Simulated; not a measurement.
Fe2B

```xyz
12
Lattice="4.9949 0.0000 0.0000 0.0000 4.9949 0.0000 0.0000 0.0000 4.1534" Properties=species:S:1:pos:R:3 pbc="T T T"
Fe    1.6633    0.8341    2.0767
Fe    4.1608    3.3316    0.0000
Fe    1.6633    4.1608    0.0000
Fe    4.1608    1.6633    2.0767
Fe    0.8341    1.6633    0.0000
Fe    3.3316    4.1608    2.0767
Fe    3.3316    0.8341    0.0000
Fe    0.8341    3.3316    2.0767
B     0.0000    0.0000    1.0384
B     2.4975    2.4975    3.1151
B     0.0000    0.0000    3.1151
B     2.4975    2.4975    1.0384
```

Space group I4/mcm; computed pressure about 10 GPa in this cell; spin-polarised.

Computed with an electronic-structure code, Kohn-Sham DFT of a periodic cell, PBE, built-in PAW.

### What will maps of the valence pseudo-density, electron localisation function and spin density show?

Fe–Fe (2.36 Å): ρ is about 0.45 e/Å³ halfway; the ELF is about 0.30 at the midpoint.
The spin density sits on Fe: +1.7 μB (×8) in one cell of 12 atoms, with smaller moments on B (up to −0.10 μB): parallel moments (a ferromagnetic arrangement) in this solution. The cell of the calculation (6 atoms) carries 6.8 μB of net spin moment.

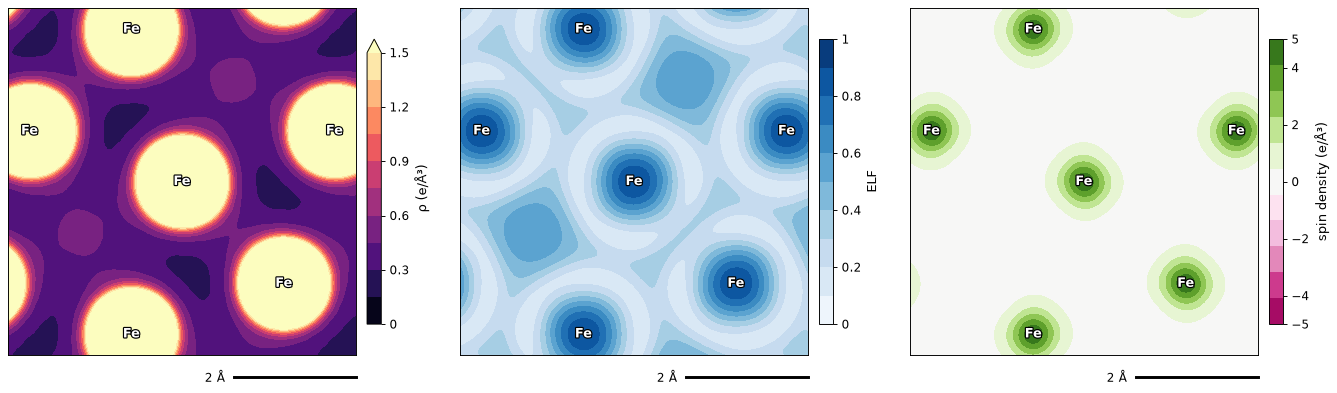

Computed valence pseudo-density, electron localisation function and spin density on the (001) plane of the conventional cell, in this order. 

In a PAW calculation such maps are meaningful between the atoms, not at the nuclei.

Timing: the PBE single point behind this (6 atoms in its input) took 14 s (wall time) on 2 threads of Arm Neoverse V2, with a peak memory of 0.58 GiB. The command was `dft run input.yaml --threads 2 --pin off --max-ram 5120MiB --backend cpu --events-out ev --progress --plain --runs-dir out`. The host was shared with other jobs. The program was a development build.
